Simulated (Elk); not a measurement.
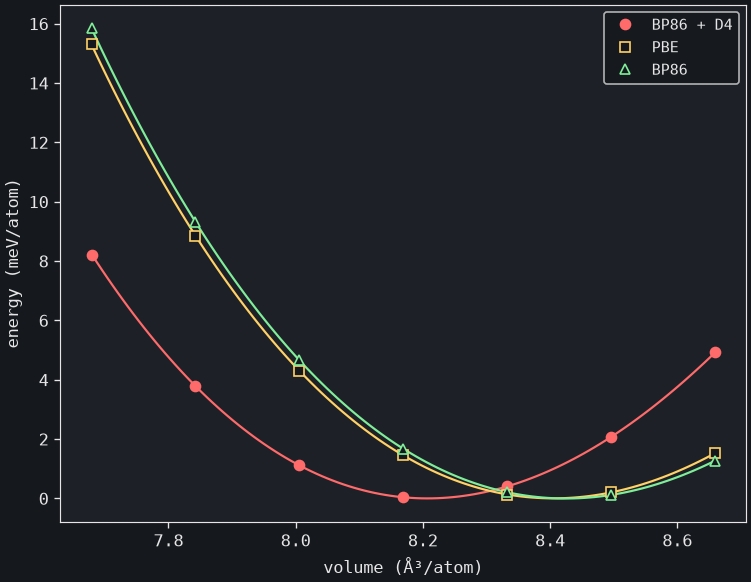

The figure shows the energy against volume, with one curve for each functional, for LiF (space group Fm-3m).

Method: all-electron LAPW DFT, no spin polarisation; energies at scaled volumes of the given cell, shape and fractions fixed, counted from the fit's minimum, third-order Birch-Murnaghan fit (Elk 11.2.3 (patched build)). All runs: no spin polarisation.

occupations Fermi–Dirac; smearing width 0.05 eV; potentials APW+lo converged.

Settings that differ: BP86 + D4: k mesh 9×9×9; PBE: k mesh 11×11×11; BP86: k mesh 9×9×9.

The numbers behind the figure:

BP86 + D4:
```tsv
volume (Å³/atom)	energy (meV/atom)
7.6790	8.22
7.8424	3.78
8.0058	1.11
8.1692	0.04
8.3326	0.41
8.4959	2.08
8.6593	4.93
```

PBE:
```tsv
volume (Å³/atom)	energy (meV/atom)
7.6790	15.30
7.8424	8.86
8.0058	4.31
8.1692	1.45
8.3326	0.13
8.4959	0.20
8.6593	1.52
```

BP86:
```tsv
volume (Å³/atom)	energy (meV/atom)
7.6790	15.84
7.8424	9.32
8.0058	4.66
8.1692	1.67
8.3326	0.21
8.4959	0.12
8.6593	1.27
```

Wall-clock times with 2 atoms in the input: BP86+D4 equation of state, 2.4 min on 4 threads of Intel Xeon Platinum 8375C (Ice Lake); PBE equation of state, 2.8 min on 4 threads of Arm Neoverse V1. Launch command of the longer: `OMP_NUM_THREADS=4 elk`. This isn't a like-for-like benchmark. The hosts were shared, so the times are rough.
